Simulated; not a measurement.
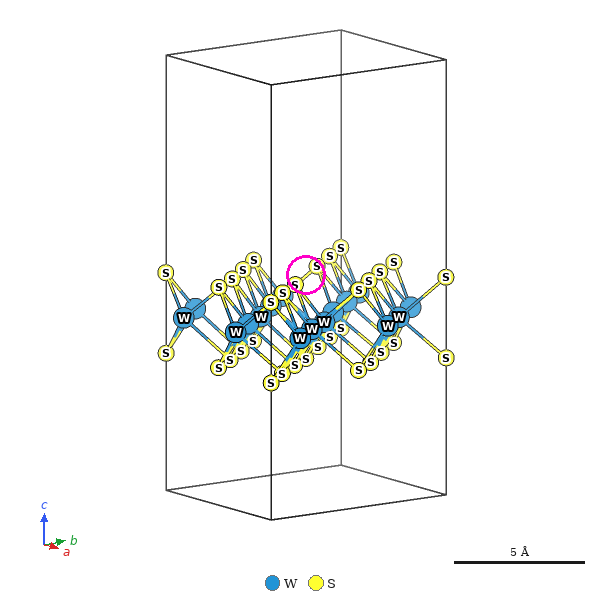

This ball-and-stick model is shown slightly off an axis. The frame is the supercell; atoms at its boundary are shown with their periodic copies. The host is WS₂, in a cell of 36 sites, and the cell carries a charge of -1. A ring marks the defect's site.

> Which defect is modelled here, and what are its neighbours?

A sulfur vacancy. Around the empty site lie three W at about 2.3 to 2.4 Å.

Level of theory: DFT PBE+D3(BJ), scalar-relativistic, plane waves, PAW. Settings were plane waves up to 420 eV, Brillouin-zone sampling on a 2×2×2 mesh, Gaussian smearing of 0.01 eV, collinear spins.

> Does a spin moment come with the defect?

Yes, a net moment of 1.0 μB per cell in this solution.

The atoms were relaxed in the host's cell with DFT PBE+D3(BJ), scalar-relativistic, plane waves, PAW.

The PBE+D3(BJ) relaxation behind this (35 atoms in its input) needed 3.3 min on 4 threads of Intel Xeon Platinum 8488C (Sapphire Rapids), with a peak memory of 8.2 GiB. The machine was shared, so the time is rough. The program was a development build.
